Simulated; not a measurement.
Input file:

```
crystal:
  lattice:
    - [-3.7031249136, 6.4140004972, 0.0]
    - [3.7031249136, 0.0, 6.8276761257]
    - [5.5546873704, 3.2070002486, -6.8276761257]
  atoms:
    - { symbol: Sn, position: [0.0, 0.0, 0.0], spin: 0.111 }
    - { symbol: Sn, position: [0.5, 0.0, 0.0] }
    - { symbol: Sn, position: [0.3333333333, 0.3333333333, 0.3333333333] }
    - { symbol: Sn, position: [0.8333333333, 0.3333333333, 0.3333333333] }
    - { symbol: Sn, position: [0.1666666667, 0.6666666667, 0.6666666667], spin: 0.111 }
    - { symbol: Sn, position: [0.6666666667, 0.6666666667, 0.6666666667] }
    - { symbol: S, position: [0.313852776, 0.255411104, 0.0389611146], spin: 0.111 }
    - { symbol: S, position: [0.813852776, 0.255411104, 0.0389611146], spin: 0.111 }
    - { symbol: S, position: [0.6471861093, 0.5887444374, 0.372294448] }
    - { symbol: S, position: [0.1471861093, 0.5887444374, 0.372294448] }
    - { symbol: S, position: [0.4805194427, 0.9220777707, 0.7056277813] }
    - { symbol: S, position: [0.9805194427, 0.9220777707, 0.7056277813], spin: 0.111 }
    - { symbol: S, position: [0.186147224, 0.744588896, 0.9610388854], spin: 0.111 }
    - { symbol: S, position: [0.686147224, 0.744588896, 0.9610388854] }
    - { symbol: S, position: [0.5194805573, 0.0779222293, 0.2943722187] }
    - { symbol: S, position: [0.0194805573, 0.0779222293, 0.2943722187] }
    - { symbol: S, position: [0.3528138907, 0.4112555626, 0.627705552], spin: 0.111 }
    - { symbol: S, position: [0.8528138907, 0.4112555626, 0.627705552], spin: 0.111 }
    - { symbol: Li, position: [0.0833333333, 0.3333333333, 0.8333333333], spin: 0.111 }
  host:
    lattice:
      - [3.7031249136, 0.0, 0.0]
      - [-1.8515624568, 3.2070002486, 0.0]
      - [0.0, 0.0, 6.8276761257]
    atoms:
      - { symbol: Sn, position: [0.0, 0.0, 0.0] }
      - { symbol: S, position: [0.3333333333, 0.6666666667, 0.2164499894] }
      - { symbol: S, position: [0.6666666667, 0.3333333333, 0.7835500106] }
basis:
  ecutwfc: 420
  xc_grid: 2
kpoints:
  mp_grid: { grid: [3, 3, 3], shift: [0.0, 0.0, 0.0] }
hamiltonian:
  xc: pbe
scf:
  occupations: { method: gaussian, width: 0.01 }
output:
  forces: true
  stress: false
  eigenvalues: true
  populations: true
  charged_corrections:
    defect_position: [0.08333333, 0.33333333, 0.83333333]
    epsilon: [[16.679, 0.0, 0.0], [0.0, 16.679, 0.0], [0.0, 0.0, 3.6595]]
  write_density: true
  write_potential: true
  elf: true
  volumetric_format: npy
magnetization:
  spin_polarized: true
relax:
  adjacent_minimum: "off"
  f_tol: 0.025
  max_steps: 45
```

Command:

```sh
dft run input.yaml --threads 4 --pin off --max-ram 10240MiB --backend cpu --events-out ev --progress --plain --runs-dir out
```

The fields are those of the run's last geometry, not of the input's.

The program warned that a starting moment wasn't kept; spin-polarised, but the moments vanished.

Computed with DFT PBE, scalar-relativistic, plane waves, PAW.

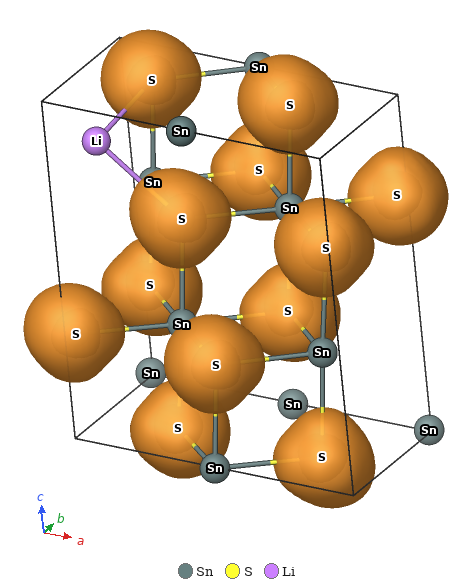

LiSn6S12 (cell with a defect). Isosurface of the electron localisation function at 0.75 (orange), seen slightly off an axis. Core shells and regions of very low density are left out. Sticks mark near contacts.

What do the ELF domains correspond to?

The surface consists of twelve regions wrapped around S (the valence shell of each), counted in one cell of 19 atoms. Any copies at cell faces, edges or corners count once. Profiles from the grid: Sn–S (2.57 Å): the ELF peaks at about 0.85 in the valence shell of S, 0.8 Å from its nucleus, and is about 0.55 at the midpoint. Li–S (2.82 Å): the ELF peaks at about 0.90 in the valence shell of S, 0.8 Å from its nucleus, and is about 0.75 at the midpoint.

Metal or insulator at this level of theory?

It has no gap at the Fermi level in this calculation.

Time and hardware: a run of the PBE relaxation behind this (19 atoms in its input) took 94 s of wall time on 4 threads of Intel Xeon 6975P-C (Granite Rapids), with a peak memory of 2.1 GiB. The machine was shared, and the program was a development build.
